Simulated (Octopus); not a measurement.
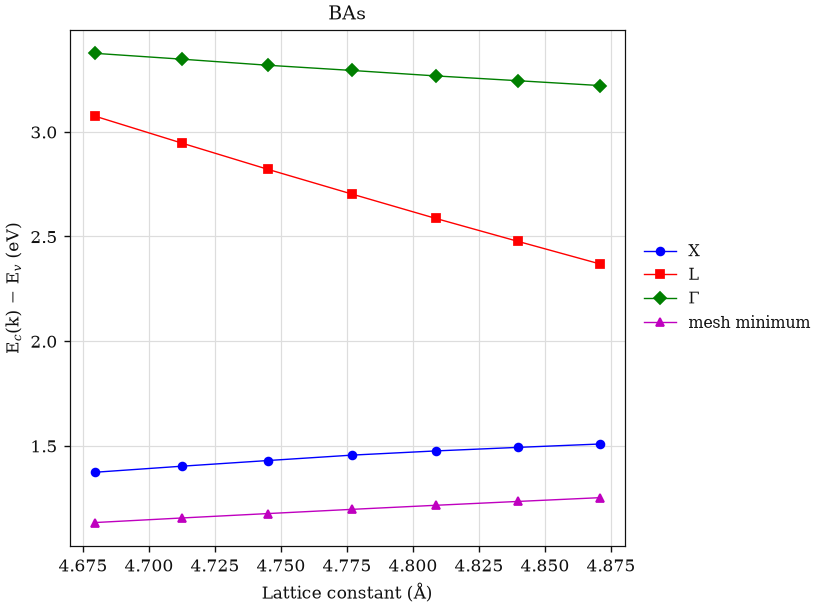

Lowest conduction level at each named k point, counted from the valence-band top at Γ, and the lowest one over the whole k mesh (the mesh minimum, which lies off these points).

System: zincblende BAs, space group F-43m, 2 atoms in the primitive cell. The cell is scaled uniformly. Level of theory: PBE, pseudodojo_pbe (PseudoDojo 0.5, PBE), no spin polarisation, no spin-orbit coupling, 10×10×10 k mesh, Fermi-Dirac smearing of 0.05 eV; code Octopus 16.4.

Question: How does each level move from a = 4.679 Å to a = 4.871 Å?

Answer: X rises by 0.14 eV, L falls by 0.71 eV, Γ falls by 0.16 eV and the mesh minimum rises by 0.12 eV.

Question: What are the deformation potentials dE/d ln V?

Answer: Straight lines against ln V have slopes of +1.1 eV at X, −5.9 eV at L, −1.3 eV at Γ and +1.0 eV at the mesh minimum.

The values:
| cell | X (eV) | L (eV) | Γ (eV) | mesh minimum (eV) |
| --- | --- | --- | --- | --- |
| a = 4.679 Å | 1.37 | 3.07 | 3.38 | 1.13 |
| a = 4.712 Å | 1.40 | 2.95 | 3.35 | 1.15 |
| a = 4.745 Å | 1.43 | 2.82 | 3.32 | 1.18 |
| a = 4.777 Å | 1.46 | 2.70 | 3.29 | 1.20 |
| a = 4.809 Å | 1.48 | 2.59 | 3.27 | 1.22 |
| a = 4.840 Å | 1.49 | 2.48 | 3.24 | 1.23 |
| a = 4.871 Å | 1.51 | 2.37 | 3.22 | 1.25 |

Spin-orbit coupling is left out, which matters for As. LDA, GGA and most meta-GGA functionals understate gaps. The lowest empty level at Γ is threefold here, not the s-like one.

Wall times with 2 atoms in the input: PBE single point, 4.6 min on one thread of Arm Neoverse V1; PBE equation of state (6 runs), 4.6 to 5.2 min each on one thread of Intel Xeon Platinum 8259CL (Skylake/Cascade Lake). Launch command: `OMP_NUM_THREADS=1 octopus > out.log`. The times give a sense of scale, and aren't a controlled comparison. The hosts were shared with other jobs, which can slow a run.
